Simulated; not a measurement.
```xyz
3
Lattice="3.6787 0.0000 0.0000 -1.8393 3.1858 0.0000 0.0000 0.0000 32.9237" Properties=species:S:1:pos:R:3 pbc="T T T"
Te    0.0000    2.1239   14.6994
Ti    0.0000    0.0000   16.4618
Te    1.8394    1.0619   18.2242
```

Computed without spin polarisation.

Theory: DFT r2SCAN, scalar-relativistic, plane waves, PAW.

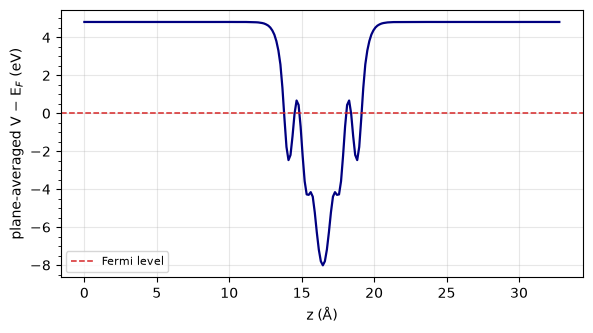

TiTe2 (slab). Plane average of the electrostatic potential (local pseudopotential plus Hartree) felt by an electron across the slab.

### Read off the work function of this surface.

The potential is flat in the vacuum, 4.81 eV above the Fermi level; this is the work function, the same on both faces.

### How thick is the slab, and how wide the vacuum?

The outermost nuclei are 3.5 Å apart, in 3 atomic planes; the rest of the cell's height, 29.4 Å, is vacuum.

Cost: the run behind this (3 atoms in its input) took 69 s on one thread of Intel Xeon at 2.7 GHz, with a peak memory of 1.4 GiB. The host was shared with other jobs. The program was a development build.
